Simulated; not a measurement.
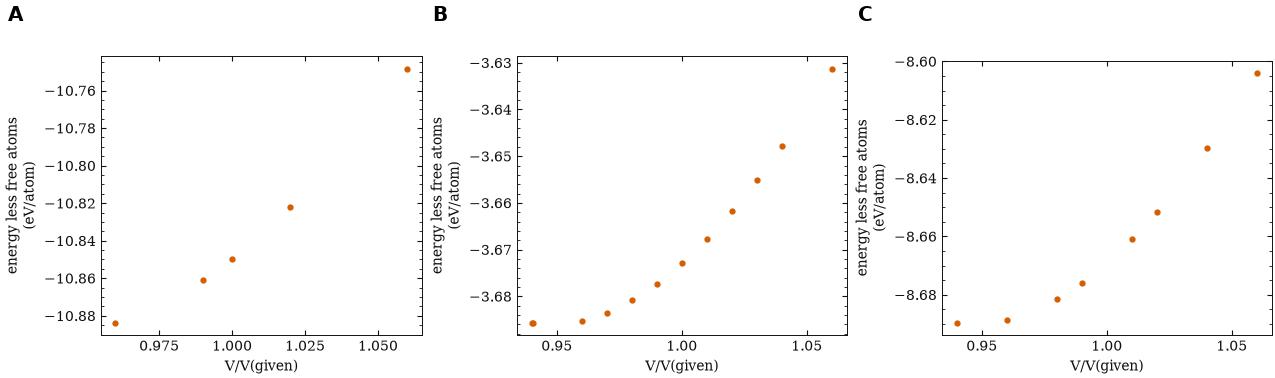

Each panel shows the energy less free atoms against V/V(given) for one of these solids: BaTiO₃, Pm-3m (No. 221), 12.9 Å³/atom; Nb, Fm-3m (No. 225), 18.9 Å³/atom; ZnSe, F-43m (No. 216), 22.8 Å³/atom.

Method: periodic Kohn-Sham DFT of a crystal at fixed atoms, scaled to the stated factor times the given cell; pressure positive in compression, energy less spherical unpolarised free atoms. Level: LDA.

Q: Match the panels to the solids.

A: A is Nb (energy less free atoms from −10.8836 eV/atom to −10.7484 eV/atom); B is ZnSe (energy less free atoms from −3.6856 eV/atom to −3.6313 eV/atom); C is BaTiO₃ (energy less free atoms from −8.6896 eV/atom to −8.6040 eV/atom).

For BaTiO₃, limits of the calculation: no spin-orbit coupling on heavy atoms.

For Nb, limits of the calculation: the volumes run don't bracket the minimum of the energy, so any equilibrium value is extrapolated.

Timing: 25 timed runs behind this took 3.8 to 17 s of wall time each (median 8.8 s), on 1 to 2 threads of Intel Xeon 6975P-C (Granite Rapids). The hosts were shared, so the times are rough. The program was a development build.
